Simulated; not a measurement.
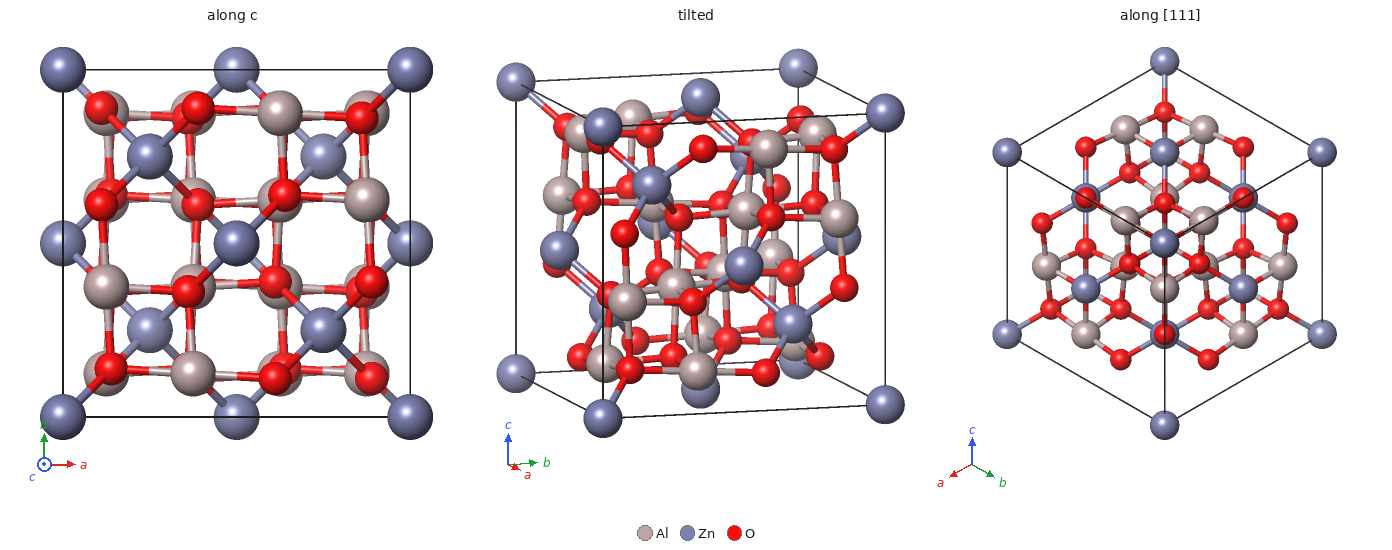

An orthographic ball-and-stick view of the structure, along the c axis, slightly off an axis and along [111]. Lines trace the edges of the conventional unit cell.

Contacts drawn as bonds: Al–O up to 2.42 Å, O–Zn up to 2.44 Å (cut-off distances).

The composition is Al$_{2}$ZnO$_{4}$.

Q: Identify the structure type.

A: Spinel.

Q: Describe the environment of the Zn atoms.

A: Each Zn has four O in a tetrahedral arrangement.

Q: To which atoms is each Al bonded?

A: Six O in a distorted octahedral arrangement.

Q: What extended units do the bonds make?

A: The bonds build a three-dimensional framework.

Origin of the cell: a structure listed in the Materials Project. What is shown is the relaxed result from the program, DFT PBE+D3(BJ), scalar-relativistic, plane waves, PAW.

The PBE+D3(BJ) cell relaxation behind this (14 atoms in its input) took 46 s of wall time on one thread of Intel Xeon Platinum 8259CL (Skylake/Cascade Lake), with a peak memory of 0.53 GiB. The host was shared, so the time is rough. The program was a development build.
